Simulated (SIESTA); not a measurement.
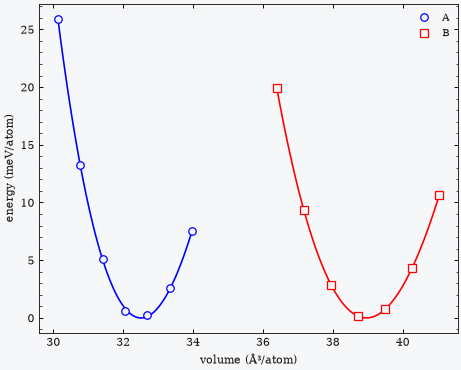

The figure compares two calculations of the energy against volume, each curve from its own zero. The first is for BaTe, space group Pm-3m (No. 221).

The cell holds 2 atoms.

Calculation (SIESTA 5.4.2): DFT in numerical atomic orbitals with pseudopotentials, no spin polarisation; energies at scaled volumes of the given cell, shape and fractions fixed, counted from the fit's minimum, third-order Birch-Murnaghan fit. Level: PBE.

- k mesh: 6×6×6
- occupations: Fermi–Dirac
- smearing width: 0.05 eV
- potentials: PseudoDojo 0.4 standard, converted to PSML
- program settings: basis DZP, mesh cutoff 500 Ry

In the second, Ba is replaced by Pb on all its sites, which gives TePb in the same structure. The second calculation uses k mesh 7×7×7.

**Which of A and B is the second calculation, and what did the change do?**

A. The equilibrium volume falls from 38.96 to 32.51 Å³/atom (−17 %) and the bulk modulus rises from 33.5 to 40.5 GPa (+21 %).

For BaTe, limits of the calculation: mulliken charges of long orbitals.

For TePb, limits of the calculation: mulliken charges of long orbitals; spin-orbit coupling left out, heavy elements.

V0 and the bulk modulus come from third-order Birch–Murnaghan fits.

Time and hardware: of two timed runs behind this (PBE equation of state; inputs of 2 atoms), the shorter needed 2.9 min of wall time and the longer 5.2 min, on one thread of Arm Neoverse V1. The hosts were shared with other jobs, which can slow a run.
